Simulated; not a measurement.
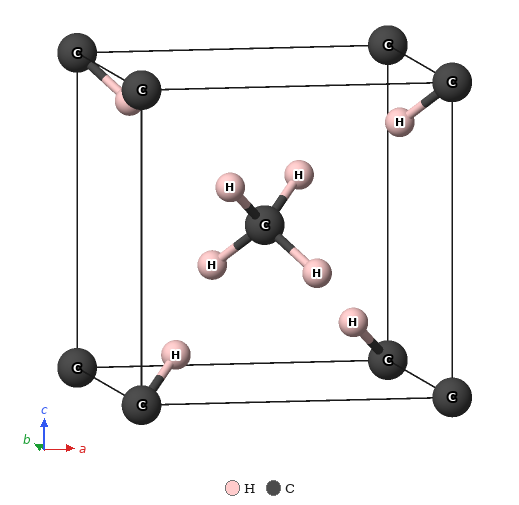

The image is a ball-and-stick drawing of a crystal, viewed slightly off an axis. The edges of the conventional unit cell are marked.

Contacts drawn as bonds: C–H up to 1.37 Å (cut-off distances).

### Which compound is drawn?

H$_{4}$C. The cell holds 8 H, 2 C, counting shared atoms by their share.

### Which space group does it belong to?

I-43m (No. 217), with H on 8c and C on 2a.

### Describe the coordination of C.

Four H in a tetrahedral arrangement.

The cell started as a structure listed in the Materials Project. Relaxation method: DFT, r2SCAN+rVV10, plane waves, PAW.

The r2SCAN+rVV10 relaxation behind this (5 atoms in its input) needed 19 s of wall time on 2 threads of Arm Neoverse V2, with a peak memory of 0.5 GiB. The host was shared, so the time is rough. The program was a development build.
